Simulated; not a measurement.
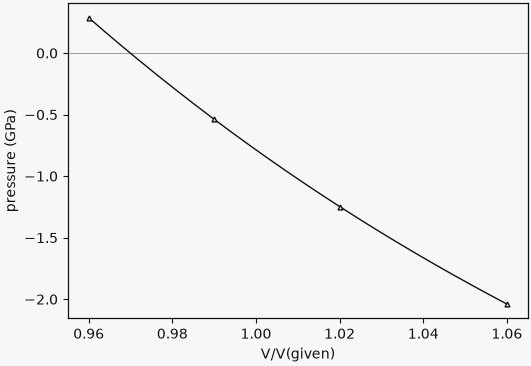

The plot gives the computed pressure against V/V(given) for Li₃Pb, space group Fm-3m (No. 225).

Cell as given: a = 4.728 Å, b = 4.728 Å, c = 4.728 Å, α = 60.00°, β = 60.00°, γ = 60.00°; 4 atoms.

Computed with an electronic-structure code: periodic Kohn-Sham DFT of a crystal at fixed atoms, scaled to the stated factor times the given cell; pressure positive in compression. Level: PBEsol, no spin-orbit coupling.

```json
{"setting": "method", "value": "frozen-core PAW"}
{"setting": "relativity", "value": "scalar"}
{"setting": "k mesh", "value": "11×11×11"}
{"setting": "occupations", "value": "Fermi–Dirac"}
{"setting": "smearing width", "value": "0.05 eV"}
{"setting": "wave cutoff", "value": "420 eV"}
{"setting": "PAW set", "value": "soft_2"}
```

V(given) is 18.69 Å³/atom.

Tabulate the plotted points.

| V/V(given) | pressure (GPa) |
| --- | --- |
| 0.96 | 0.287 |
| 0.99 | −0.538 |
| 1.02 | −1.247 |
| 1.06 | −2.039 |

Limits of the calculation: PAW files made with PBE; no spin-orbit coupling on heavy atoms.

Timing: 4 timed runs behind this (inputs of 4 atoms) took 6.2 to 8.8 s of wall time each, on one thread of Arm Neoverse V1. Launch command: `dft run input.yaml --threads 1 --pin off --max-ram 4096MiB --backend cpu --events-out ev --progress --plain --runs-dir out`. The hosts were shared, and the program was a development build.
